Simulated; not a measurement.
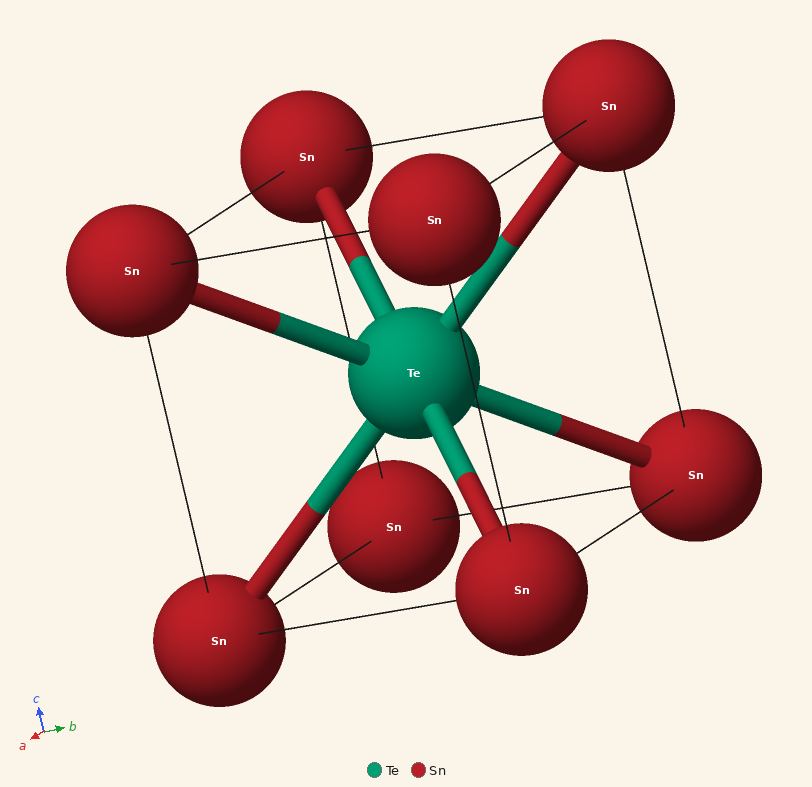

The structure above is drawn in ball-and-stick style and viewed slightly off an axis. The simulation cell is drawn as a box.

```xyz
2
Lattice="0.0000 3.1463 3.1463 3.1463 0.0000 3.1463 3.1463 3.1463 0.0000" Properties=species:S:1:pos:R:3 pbc="T T T"
Te    3.1463    3.1463    3.1463
Sn    0.0000    0.0000    0.0000
```

Method used: DFT, PAW plane waves, r2SCAN. It ran with a basis cut at 500 eV, a 7×7×7 sampling of the Brillouin zone, Gaussian smearing of 0.042 eV, no spin polarisation.

Q: What are the atomic charges by Bader's partition?

A: Sn +0.68 e; Te -0.68 e.

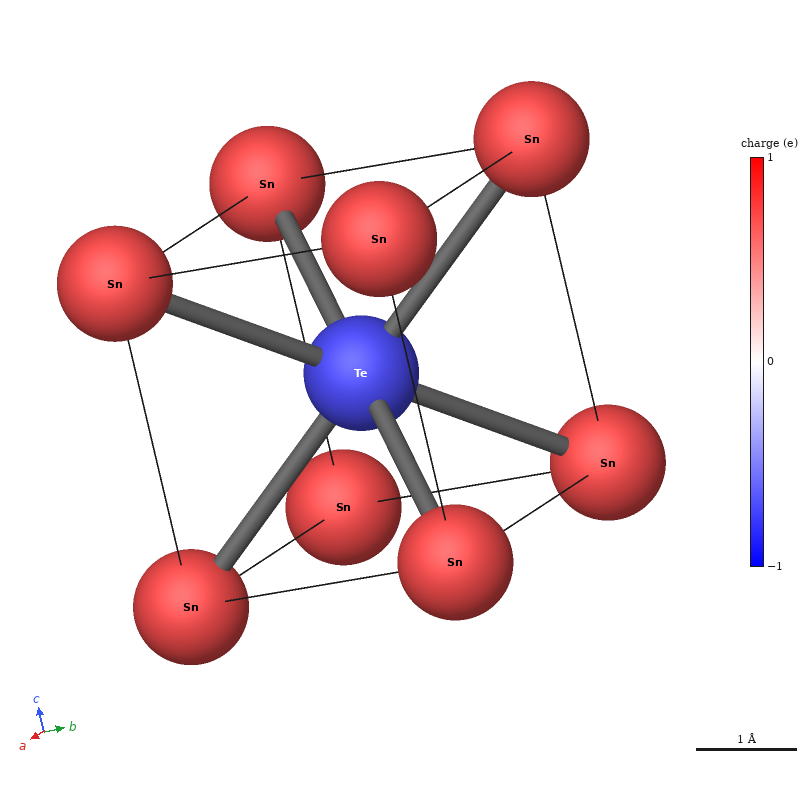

The atoms coloured by those charges.

About the cell: it is a structure as deposited in the Crystallography Open Database, scaled to 100.1 % of the listed volume, and it is unrelaxed. It went into a calculation with the program.

Time and hardware: the run behind this (2 atoms in its input) took 36 s of wall time on one thread (processor not recorded). The program was a development build.
